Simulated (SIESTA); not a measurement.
## A series of single points on In3SbTe2

System: In3SbTe2 (Immm, 6 atoms in the cell).
Method: Kohn-Sham DFT of a periodic cell, PBE, PseudoDojo 0.4 standard, converted to PSML, no spin polarisation (SIESTA 5.4.2).

The 7 runs differ only in the geometry, by an even scaling of the cell at fixed fractional positions. The structure derives from a Materials Project entry.

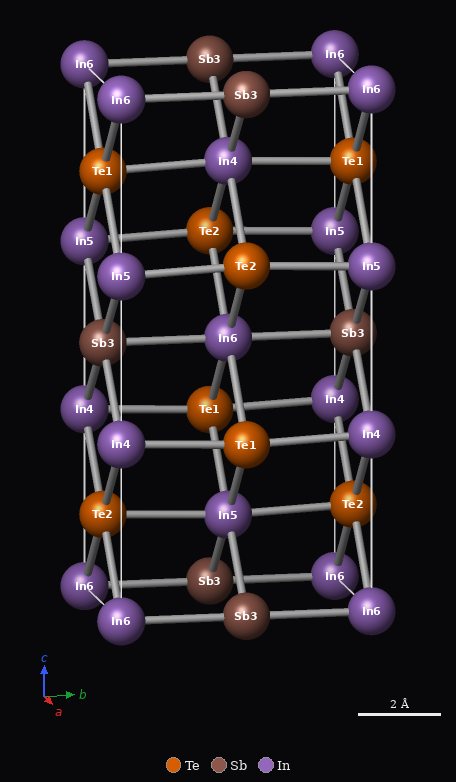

Figure 1. The structure of run 4 (ball-and-stick view of the cell 2 times as large as that of the calculation, set on its symmetry axes, seen slightly off an axis; atoms are numbered from 1 in the order of the input). An atom can appear more than once, as a periodic image.

**Input of run 4**
```
SystemName                      In3SbTe2
SystemLabel                     In3SbTe2
NumberOfSpecies                 3
NumberOfAtoms                   6
%block ChemicalSpeciesLabel
  1  52 Te
  2  51 Sb
  3  49 In
%endblock ChemicalSpeciesLabel

LatticeConstant                 1.0 Ang
%block LatticeVectors
    -2.2368750000     3.1260210000     6.5127920000
     2.2368750000    -3.1260210000     6.5127920000
     2.2368750000     3.1260210000    -6.5127920000
%endblock LatticeVectors
AtomicCoordinatesFormat         Fractional
%block AtomicCoordinatesAndAtomicSpecies
     0.8287300000     0.3287300000     0.5000000000  1  Te
     0.1712700000     0.6712700000     0.5000000000  1  Te
     0.5000000000     0.0000000000     0.5000000000  2  Sb
     0.3390380000     0.3390380000     0.0000000000  3  In
     0.6609620000     0.6609620000     0.0000000000  3  In
     0.0000000000     0.0000000000     0.0000000000  3  In
%endblock AtomicCoordinatesAndAtomicSpecies

%block kgrid.MonkhorstPack
    7   0   0  0.0
    0   7   0  0.0
    0   0   7  0.0
%endblock kgrid.MonkhorstPack
XC.Functional                   GGA
XC.Authors                      PBE
PAO.BasisSize                   DZP
PAO.EnergyShift                 0.003 Ry
Mesh.Cutoff                     500 Ry
OccupationFunction              FD
ElectronicTemperature           0.05 eV
MaxSCFIterations                120
SCF.MustConverge                false
SCF.Mixer.Method                Pulay
SCF.Mixer.Weight                0.25
SCF.Mixer.History               8
SCF.DM.Tolerance                5.0e-05
SCF.H.Tolerance                 1.0e-03 eV
WriteForces                     true
Charge.Mulliken                 end
Charge.Hirshfeld                end
Charge.Voronoi                  end
SaveRho                         true
SaveElectrostaticPotential      true
%block PAO.Basis
  Te 4
  n=5 0 2
    5.635 0.000
  n=5 1 2
    7.297 0.000
  n=4 2 2
    3.260 0.000
  n=5 2 1
    7.297
  Sb 4
  n=5 0 2
    5.984 0.000
  n=5 1 2
    7.890 0.000
  n=4 2 2
    3.483 0.000
  n=5 2 1
    7.890
  In 4
  n=5 0 2
    6.996 0.000
  n=5 1 2
    9.500 0.000
  n=4 2 2
    4.106 0.000
  n=5 2 1
    9.500
%endblock PAO.Basis
```

Command:
```bash
siesta < In3SbTe2.fdf > In3SbTe2.out 2>&1
```

Lattice vectors (Å) and fractional positions of run 4:
```
  -2.236875    3.126021    6.512792
   2.236875   -3.126021    6.512792
   2.236875    3.126021   -6.512792
Te  0.828730  0.328730  0.500000
Te  0.171270  0.671270  0.500000
Sb  0.500000  0.000000  0.500000
In  0.339038  0.339038  0.000000
In  0.660962  0.660962 -0.000000
In  0.000000  0.000000  0.000000
```

Run 5 has the same physical settings and fractional positions; its lattice vectors (Å) are:
```
  -2.251689    3.146724    6.555924
   2.251689   -3.146724    6.555924
   2.251689    3.146724   -6.555924
```

**Results, with one run withheld**

| run | volume per atom (Å³) | free energy per atom, from the lowest run given (meV) | pressure (GPa) |
| --- | --- | --- | --- |
| 1 | 28.539 | 18.11 | 3.47 |
| 2 | 29.146 | 9.93 | 2.29 |
| 3 | 29.753 | 3.18 | 1.30 |
| 4 | 30.361 | 0.00 | 0.41 |
| 5 | 30.968 | ? | ? |
| 6 | 31.575 | 2.95 | −1.12 |
| 7 | 32.182 | 8.42 | −1.75 |

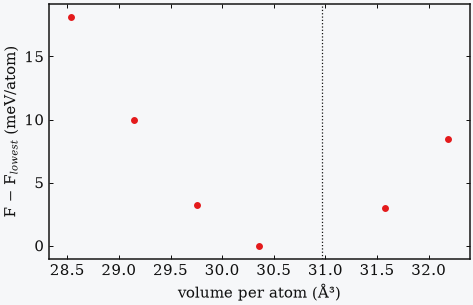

Figure 2. Free energy per atom of the runs given; the dotted line marks run 5.

Fit the runs given and predict run 5.

A cubic polynomial in V^(−2/3) (the Birch–Murnaghan form), fitted to the 6 runs given, misses them by at most 0.41 meV per atom. With x = V^(−2/3) − 0.10308 Å⁻², it reads F = 0.6757 + 1802.7 x + 7.5238e+05 x² − 2.6066e+07 x³ (meV per atom). At run 5 it gives −0.11 meV per atom, and the run itself gives 0.03. The slope of the fit gives a pressure −dF/dV of −0.33 GPa there, and the run prints −0.40 GPa. The two needn't agree exactly: the fit is approximate, and the printed stress carries an error of its own. The fit has its minimum at 30.721 Å³ per atom, where V d²F/dV² gives 40.5 GPa. Cell shape and fractional positions are held, so this is the stiffness under even scaling; the relaxed bulk modulus wasn't computed.

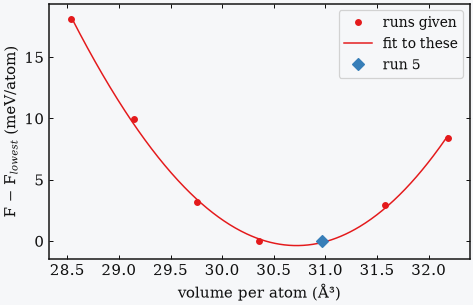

Figure 3. The fit and the withheld run.

**Some lines of the output (run 5)**
```
[...]
outcell: Cell volume (Ang**3)        :    185.8065
stepf: Fermi-Dirac step function
siesta: Etot    =    -13605.348364
siesta: FreeEng =    -13605.363515
        iscf     Eharris(eV)        E_KS(eV)     FreeEng(eV)     dDmax    Ef(eV) dHmax(eV)
siesta: E_KS(eV) =           -13605.8683
siesta: E_KS - E_eggbox =    -13605.8683
siesta: Etot    =    -13605.868348
siesta: FreeEng =    -13605.885146
siesta:         Fermi =      -4.337187
siesta: Cell volume =        185.806532 Ang**3
    Orbital volume contribution        =           8.894186 eV
```

Notes: Points of doubt noted for this run: mulliken charges of long orbitals. With a small basis of atomic orbitals these values can differ much from converged plane-wave results.

Run times: 7 timed runs behind this (PBE single point; inputs of 6 atoms) took 3.2 to 3.9 min of wall time each (median 3.6 min), on one thread of Arm Neoverse V2. Launch command of the longest: `siesta In3SbTe2.fdf > In3SbTe2.out 2>&1`. The hosts were shared, so the times are rough.
